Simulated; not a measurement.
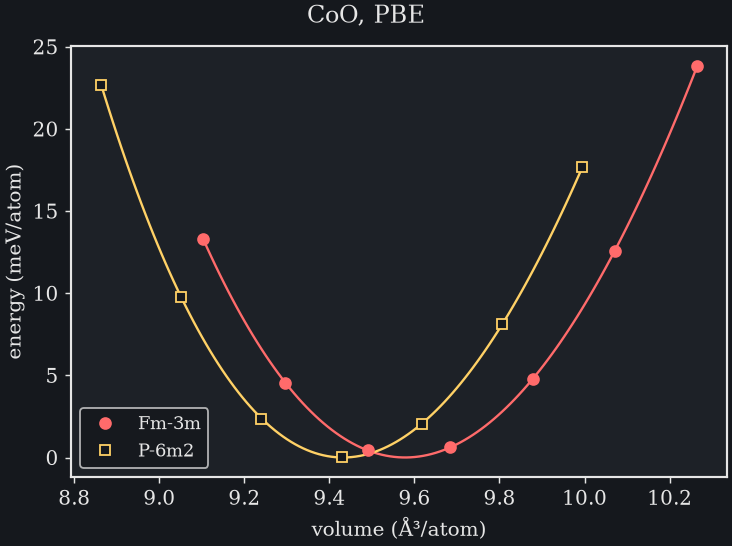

The picture above shows the energy against volume, with one curve for each structure, for CoO. Each energy curve has its own zero, so the curves don't rank the structures.

How it was computed, with an electronic-structure code: plane-wave DFT, collinear spins; energies at scaled volumes of the given cell, shape and fractions fixed, counted from the fit's minimum, third-order Birch-Murnaghan fit. Level: PBE, collinear spin.

- occupations: Fermi–Dirac
- smearing width: 0.05 eV
- potentials: built-in PAW
- wave cutoff: 420 eV
- density cutoff: 1680 eV

Settings that differ: Fm-3m: k mesh 11×11×11; P-6m2: k mesh 11×11×10.

Give the values behind the plot as a table.

Fm-3m:
```json
{"volume (Å³/atom)": "9.10", "energy (meV/atom)": "13.31"}
{"volume (Å³/atom)": "9.30", "energy (meV/atom)": "4.51"}
{"volume (Å³/atom)": "9.49", "energy (meV/atom)": "0.45"}
{"volume (Å³/atom)": "9.68", "energy (meV/atom)": "0.61"}
{"volume (Å³/atom)": "9.88", "energy (meV/atom)": "4.78"}
{"volume (Å³/atom)": "10.07", "energy (meV/atom)": "12.60"}
{"volume (Å³/atom)": "10.27", "energy (meV/atom)": "23.85"}
```

P-6m2:
```json
{"volume (Å³/atom)": "8.8628", "energy (meV/atom)": "22.70"}
{"volume (Å³/atom)": "9.0513", "energy (meV/atom)": "9.74"}
{"volume (Å³/atom)": "9.2399", "energy (meV/atom)": "2.37"}
{"volume (Å³/atom)": "9.4285", "energy (meV/atom)": "0.04"}
{"volume (Å³/atom)": "9.6170", "energy (meV/atom)": "2.04"}
{"volume (Å³/atom)": "9.8056", "energy (meV/atom)": "8.10"}
{"volume (Å³/atom)": "9.9942", "energy (meV/atom)": "17.67"}
```

Run times: of two timed runs behind this (PBE equation of state; inputs of 2 atoms), the shorter took 52 s of wall time and the longer 56 s, on one thread of Intel Xeon at 2.3 GHz. The hosts were shared with other jobs. The program was a development build.
